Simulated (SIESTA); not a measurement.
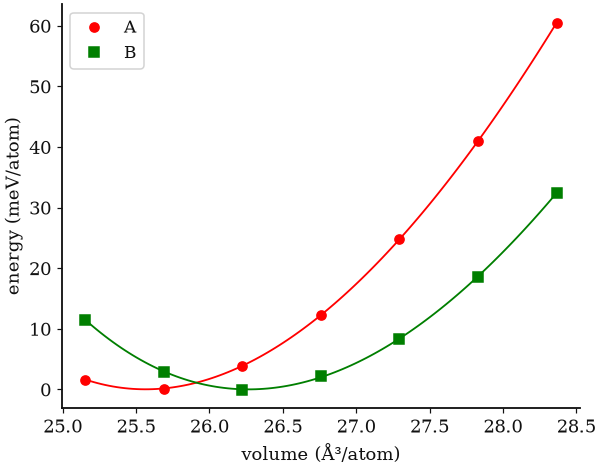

The figure compares two calculations of the energy against volume, each curve from its own zero. The first is for TiTe₂, space group P-3m1 (No. 164).

The cell holds 3 atoms.

Method: DFT in numerical atomic orbitals with pseudopotentials, no spin polarisation; energies at scaled volumes of the given cell, shape and fractions fixed, counted from the fit's minimum, third-order Birch-Murnaghan fit (SIESTA 5.4.2). Level: PBEsol.

- k mesh: 8×8×4
- occupations: Fermi–Dirac
- smearing width: 0.05 eV
- potentials: PseudoDojo 0.4 standard, converted to PSML, two zetas on semicore shells
- program settings: basis DZP, mesh cutoff 800 Ry

In the second, the level changes from PBEsol to LDA.

Question: Which of A and B is the second calculation, and what did the change do?

Answer: A. The equilibrium volume falls from 26.27 to 25.56 Å³/atom (−2.7 %) and the bulk modulus rises from 71.8 to 76.3 GPa (+6.3 %).

For both, limits of the calculation: mulliken charges mean little with such far-reaching orbitals; the atomic fractions, and in a volume scan the shape, are frozen while scaling, which makes layered, chain and framework solids too stiff.

V0 and the bulk modulus come from third-order Birch–Murnaghan fits.

Wall times with 3 atoms in the input: PBEsol single point (7 runs), 58 to 71 s each; LDA single point (7 runs), 61 to 70 s each; PBEsol equation of state, 7.4 min; LDA equation of state, 7.6 min. They ran on one thread of Arm Neoverse V2 or Intel Xeon 6975P-C (Granite Rapids). Each time covers all that its run computed. The hosts were shared, so the times are rough.
